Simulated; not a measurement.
**W$_{12}$HS$_{24}$: one change and its effect**

System: W$_{12}$HS$_{24}$ (defect cell, 37 atoms in the cell, total charge +1).
Method of run A: DFT PBE, scalar-relativistic, plane waves, PAW, spin-polarised.

The structure derives from a Materials Project entry. Text and figures count atoms from 1; the logs count them from 0 in places.

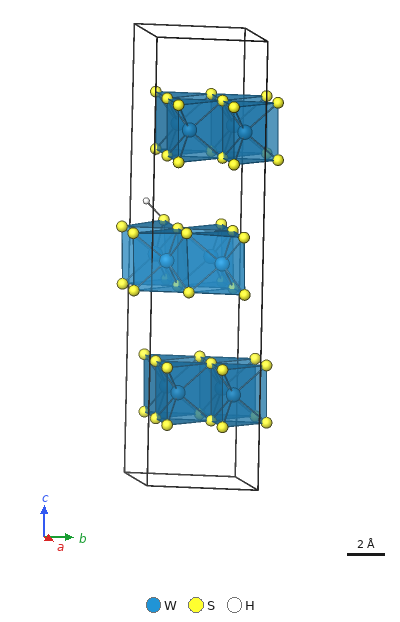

Figure 1. The structure (polyhedral view of the cell of the calculation, with the vacuum cut short, seen slightly off an axis; polyhedra are completed across the faces of the cell). An atom can appear more than once, as a periodic image.

## The input, run A
```yaml
crystal:
  lattice:
    - [-3.182954, -5.513038, 0.0]
    - [3.182954, -5.513038, 0.0]
    - [-1.591477, -2.756519, 28.532218]
  atoms:
    - { symbol: W, position: [0.8373258259, 0.6663522459, 0.6590399993], spin: 0.15 }
    - { symbol: W, position: [0.3365960023, 0.6665530515, 0.6603312608] }
    - { symbol: W, position: [0.8385489367, 0.1654113, 0.6609675792] }
    - { symbol: W, position: [0.33504664, 0.1653561278, 0.6610247017] }
    - { symbol: W, position: [0.8778779329, 0.3363015967, 0.9176324239] }
    - { symbol: W, position: [0.3779062385, 0.3363771959, 0.9176335759] }
    - { symbol: W, position: [0.8780461761, 0.836183293, 0.9175973494] }
    - { symbol: W, position: [0.3779811471, 0.8361326522, 0.9175989434] }
    - { symbol: W, position: [0.6383464328, 0.3345908165, 0.400505677] }
    - { symbol: W, position: [0.1383363122, 0.3345902696, 0.4005125407] }
    - { symbol: W, position: [0.6383430087, 0.8345848905, 0.4005153957] }
    - { symbol: W, position: [0.1383382815, 0.8345895046, 0.4005147472] }
    - { symbol: S, position: [0.6837659773, 0.6696154944, 0.9726414065] }
    - { symbol: S, position: [0.1837626418, 0.669604471, 0.9726447318] }
    - { symbol: S, position: [0.6837728397, 0.1695369753, 0.972632725] }
    - { symbol: S, position: [0.1838143186, 0.1695414275, 0.9726240049] }
    - { symbol: S, position: [0.9441671824, 0.6679131948, 0.4555395323] }
    - { symbol: S, position: [0.4441758424, 0.6679054103, 0.4555327235] }
    - { symbol: S, position: [0.9441547328, 0.167933206, 0.4555301849] }
    - { symbol: S, position: [0.4441697374, 0.1679316415, 0.4555294696] }
    - { symbol: S, position: [0.9861822593, 0.3084417546, 0.7192091606], spin: 0.2 }
    - { symbol: S, position: [0.4754174129, 0.3338090095, 0.7155889515] }
    - { symbol: S, position: [0.9762792675, 0.8294220333, 0.7151946111] }
    - { symbol: S, position: [0.4793766147, 0.8292342211, 0.7152051598], spin: 0.2 }
    - { symbol: S, position: [0.7388437469, 0.6695283758, 0.8625722931] }
    - { symbol: S, position: [0.238785306, 0.6696299568, 0.8625523092] }
    - { symbol: S, position: [0.7389180699, 0.1695217082, 0.8626051775] }
    - { symbol: S, position: [0.2387480213, 0.1695000604, 0.8626108413], spin: 0.2 }
    - { symbol: S, position: [0.9991759809, 0.6679246998, 0.345501233] }
    - { symbol: S, position: [0.4991713142, 0.6679373755, 0.3454989381] }
    - { symbol: S, position: [0.9991928717, 0.1679114196, 0.3454963519] }
    - { symbol: S, position: [0.4991765483, 0.1679109755, 0.3454983602] }
    - { symbol: S, position: [0.5309261553, 0.3322683261, 0.6057538687] }
    - { symbol: S, position: [0.0315084502, 0.3314579755, 0.6055738383] }
    - { symbol: S, position: [0.5299568747, 0.8354322403, 0.6051028335] }
    - { symbol: S, position: [0.0295887181, 0.8354136292, 0.6051076271] }
    - { symbol: H, position: [0.0565230687, 0.1310749242, 0.7565308996], spin: 0.05 }
magnetization:
  spin_polarized: true
total_charge: 1
basis:
  ecutwfc: 420
  fft_grid_basis: typed
kpoints:
  mp_grid: { grid: [2, 2, 2] }
hamiltonian:
  xc: pbe
  pseudopotentials: { kind: paw }
scf:
  occupations: { method: gaussian, width: 0.05 }
output:
  forces: true
  stress: false
  eigenvalues: true
  bader: true
  write_density: true
  volumetric_format: npy
  populations: true
```

Launched with:
```bash
dft run input.yaml --threads 4 --pin off --max-ram 10240MiB --backend cpu --events-out ev --progress --plain --runs-dir out
```

Hardware: 4 threads of Arm Neoverse V1, 24 GiB of memory available, shared host.

## Output, shortened to warnings, some set-up lines, iterations and results (run A)
```
WARN: the starting moments were not kept: the SCF closed with an absolute magnetisation of 2.9e-4 μB, where they sum to 0.8 μB in size (5 sites). That is at most 0.1 of that sum. Measured as dr2_m measures the in/out step, that magnetisation stands 2.0e-9 eV from none, at or under the dr2_threshold of 1.0e-7 eV: it is no larger than a step whose dr2_m would equal this threshold. The system may …
Basis set: ecut = 420 eV, 19635 PW (Γ), exchange–correlation on 90×90×384 points (8 copies of the dense FFT grid, shifted against one another)
Symmetry: 1 space group operations
k-points: 8
[...]
SCF iter   1: F=—  HF=-146322.361945 eV  |F-HF|=—  |Δ(HF+E_count)|=         —  Δρ=1.81e-2 (↑1.80e-2 ↓1.81e-2)  dr2=3.39e1  dr2_m=1.95e-2  M=0.392 μB ∫|m|=0.430 μB  β_m=0.30  …
SCF iter   2: F=—  HF=-146318.873613 eV  |F-HF|=—  |Δ(HF+E_count)|=    3.49e0  Δρ=1.26e-2 (↑1.25e-2 ↓1.26e-2)  dr2=1.07e1  dr2_m=1.13e-2  M=0.223 μB ∫|m|=0.278 μB  β_m=0.45  …
SCF iter   3: F=—  HF=-146317.182014 eV  |F-HF|=—  |Δ(HF+E_count)|=    1.69e0  Δρ=6.47e-3 (↑6.42e-3 ↓6.47e-3)  dr2=3.63e0  dr2_m=8.15e-3  M=0.000 μB ∫|m|=0.076 μB  β_m=0.47  …
SCF iter   4: F=—  HF=-146317.241179 eV  |F-HF|=—  |Δ(HF+E_count)|=   5.92e-2  Δρ=3.53e-3 (↑3.50e-3 ↓3.53e-3)  dr2=1.27e0  dr2_m=2.34e-3  M=0.023 μB ∫|m|=0.064 μB  β_m=0.48  …
SCF iter   5: F=—  HF=-146317.261126 eV  |F-HF|=—  |Δ(HF+E_count)|=   1.99e-2  Δρ=1.80e-3 (↑1.78e-3 ↓1.80e-3)  dr2=3.63e-1  dr2_m=9.89e-4  M=0.001 μB ∫|m|=0.039 μB  β_m=0.53  …
[... 9 lines ...]
SCF iter  15: F=—  HF=-146317.287981 eV  |F-HF|=—  |Δ(HF+E_count)|=   2.07e-9  Δρ=2.40e-6 (↑2.40e-6 ↓2.21e-6)  dr2=1.79e-7  dr2_m=1.91e-8  M=0.000 μB ∫|m|=0.001 μB  β_m=0.40  …
SCF iter  16: F=—  HF=-146317.287981 eV  |F-HF|=—  |Δ(HF+E_count)|=   5.49e-8  Δρ=1.24e-6 (↑1.24e-6 ↓1.15e-6)  dr2=5.83e-8  dr2_m=4.60e-9  M=0.000 μB ∫|m|=0.000 μB  β_m=0.46  …
SCF iter  17: F=—  HF=-146317.287981 eV  |F-HF|=—  |Δ(HF+E_count)|=   1.78e-8  Δρ=6.95e-7 (↑6.95e-7 ↓6.53e-7)  dr2=2.06e-8  dr2_m=1.22e-9  M=-0.000 μB ∫|m|=0.000 μB  β_m=0.47 …
SCF iter  18: F=-146317.287981 eV  HF=-146317.287981 eV  |F-HF|=6.78e-9  |Δ(HF+E_count)|=   6.23e-9  Δρ=4.10e-7 (↑4.10e-7 ↓3.91e-7)  dr2=9.87e-9  dr2_m=3.03e-10  M=-0.000 μB …
SCF 1 converged in 18 iterations: F = -146317.287981 eV  dr2 = 9.87e-9
WARN: the starting moments were not kept: the SCF closed with an absolute magnetisation of 2.9e-4 μB, where they sum to 0.8 μB in size (5 sites). That is at most 0.1 of that sum. Measured as dr2_m measures the in/out step, that magnetisation stands 2.0e-9 eV from none, at or under the dr2_threshold …
SCF converged after 18 iterations
Magnetization: -0.0000 μB (156.0000 up, 156.0000 down)
Absolute magnetization: 0.0003 μB (∫|ρ↑−ρ↓|, with the PAW one-centre terms)
Spin contamination: 0.0000 ħ² per cell (⟨S²⟩ above its minimum at these occupations)
[...]
```

For run B the input was changed thus:
```diff
-total_charge: 1
```

How does run B compare with run A?

The total energies belong to different systems, so their difference says nothing on which is more stable or more accurate. The net moment of the cell goes from 0.00 to 0.50 μB. The largest force goes from 0.601 to 0.044 eV/Å. A charged cell is computed with a uniform neutralising background, so its energy and pressure depend on the cell and aren't those of a real crystal. The SCF takes 14 iterations against 18.

## Output, shortened to warnings, some set-up lines, iterations and results (run B)
```
Basis set: ecut = 420 eV, 19635 PW (Γ), exchange–correlation on 90×90×384 points (8 copies of the dense FFT grid, shifted against one another)
Symmetry: 1 space group operations
k-points: 8
[...]
SCF iter   1: F=—  HF=-146315.064469 eV  |F-HF|=—  |Δ(HF+E_count)|=         —  Δρ=1.88e-2 (↑1.87e-2 ↓1.88e-2)  dr2=1.65e1  dr2_m=2.00e-2  M=0.404 μB ∫|m|=0.432 μB  β_m=0.30  …
SCF iter   2: F=—  HF=-146312.716198 eV  |F-HF|=—  |Δ(HF+E_count)|=    2.35e0  Δρ=1.23e-2 (↑1.21e-2 ↓1.23e-2)  dr2=6.89e0  dr2_m=1.18e-2  M=0.456 μB ∫|m|=0.488 μB  β_m=0.51  …
SCF iter   3: F=—  HF=-146311.942939 eV  |F-HF|=—  |Δ(HF+E_count)|=   7.73e-1  Δρ=4.28e-3 (↑4.25e-3 ↓4.28e-3)  dr2=7.66e-1  dr2_m=2.52e-3  M=0.496 μB ∫|m|=0.540 μB  β_m=0.58  …
SCF iter   4: F=—  HF=-146311.996564 eV  |F-HF|=—  |Δ(HF+E_count)|=   5.36e-2  Δρ=1.25e-3 (↑1.24e-3 ↓1.25e-3)  dr2=1.05e-1  dr2_m=2.23e-4  M=0.499 μB ∫|m|=0.560 μB  β_m=0.72  …
SCF iter   5: F=—  HF=-146312.000086 eV  |F-HF|=—  |Δ(HF+E_count)|=   3.52e-3  Δρ=5.40e-4 (↑5.40e-4 ↓5.26e-4)  dr2=4.36e-2  dr2_m=1.34e-5  M=0.500 μB ∫|m|=0.568 μB  β_m=0.69  …
[... 5 lines ...]
SCF iter  11: F=—  HF=-146312.002125 eV  |F-HF|=—  |Δ(HF+E_count)|=   9.56e-8  Δρ=4.30e-6 (↑4.30e-6 ↓4.19e-6)  dr2=1.72e-6  dr2_m=2.00e-9  M=0.500 μB ∫|m|=0.570 μB  β_m=0.72  …
SCF iter  12: F=—  HF=-146312.002126 eV  |F-HF|=—  |Δ(HF+E_count)|=   2.83e-7  Δρ=2.08e-6 (↑2.08e-6 ↓2.07e-6)  dr2=3.88e-7  dr2_m=4.20e-10  M=0.500 μB ∫|m|=0.570 μB  β_m=0.75 …
SCF iter  13: F=—  HF=-146312.002126 eV  |F-HF|=—  |Δ(HF+E_count)|=   1.16e-7  Δρ=1.60e-6 (↑1.59e-6 ↓1.60e-6)  dr2=2.92e-7  dr2_m=8.21e-11  M=0.500 μB ∫|m|=0.570 μB  β_m=0.65 …
SCF iter  14: F=-146312.002126 eV  HF=-146312.002126 eV  |F-HF|=1.79e-8  |Δ(HF+E_count)|=   1.83e-8  Δρ=5.90e-7 (↑5.90e-7 ↓5.79e-7)  dr2=3.19e-8  dr2_m=2.08e-11  M=0.500 μB …
SCF 1 converged in 14 iterations: F = -146312.002126 eV  dr2 = 3.19e-8
SCF converged after 14 iterations
Magnetization: 0.4997 μB (156.7498 up, 156.2502 down)
Absolute magnetization: 0.5716 μB (∫|ρ↑−ρ↓|, with the PAW one-centre terms)
Spin contamination: 0.0024 ħ² per cell (⟨S²⟩ above its minimum at these occupations)
Per-site moments (μB) at R_I (Å): [(0.14555338393615352, 0.9879304296698765), (0.000994920033530338, 0.995048737466752), (0.014977170668844485, 0.995602707427835), (0.015153294685918948, 0.9954877024439706), (0.0012059021112807112, 0.9968590342259989), (0.0016117699162988039, 0.9967258620520655), …
Free energy (F): -146312.002126 eV
Harris-Foulkes:  -146312.002126 eV  (|F-HF|=1.79e-8)
Internal energy: -146312.002084 eV  (E = F + TS)
E sigma→0 (E₀):  -146312.002105 eV
Entropy (-TS):   -0.000041 eV (-0.001 meV/atom)
Fermi energy:    6.250552 eV
--- Per-component energies (eV) ---
  E_band       = -4106.605664
  E_kinetic    = 7997.481299
  E_local      = -109143.335009  (includes V_loc(G=0)·N_el)
  E_nonlocal   = 689.490893
  E_hartree    = 51478.093948
  E_xc         = -5549.671699
  E_vxc        = -4984.934431  (∫ρ·V_xc dr)
  E_paw        = -117157.695245  (= ΣΔE_a)
  E_vpaw       = -1621.487434  (= ΣTr[D̂ρ^β])
  E_aug_tail   = -0.001837  (compensation charges beyond the density's cutoff)
  E_ewald      = 25373.635565
  E_smearing   = -0.000041  (= −TS)
[...]
```

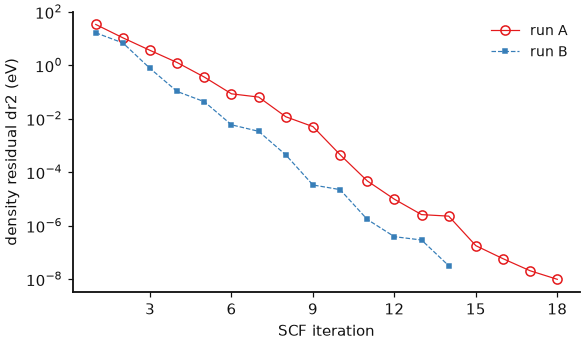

Figure 2. Convergence of the two runs: density residual dr2 against the SCF iteration. Run A takes 18 iterations in all, and run B takes 14.

## The two runs side by side

```csv
quantity,run A,run B
outcome,converged,converged
free energy per atom (eV),−3954.5213,−3954.3784
"energy per atom, smearing taken to zero (eV)",−3954.5211,−3954.3784
gap on the mesh (eV),0.00,0.00
net moment of the cell (μB),0.00,0.50
absolute moment of the cell (μB),0.00,0.57
largest force (eV/Å),0.601,0.044
SCF iterations,18,14
irreducible k-points,8,8
plane waves at Γ,19635,19635
wall time (shared host),4.4 min,4 min
```

For both runs: Spin–orbit coupling is left out, which matters for W. The k-point mesh may be coarse for a cell of this size, so the results may not be converged. For run A: Warnings: starting moments were lost or changed. The cell is charged and computed with a neutralising background, so its energy and pressure depend on the cell and aren't those of a real crystal.
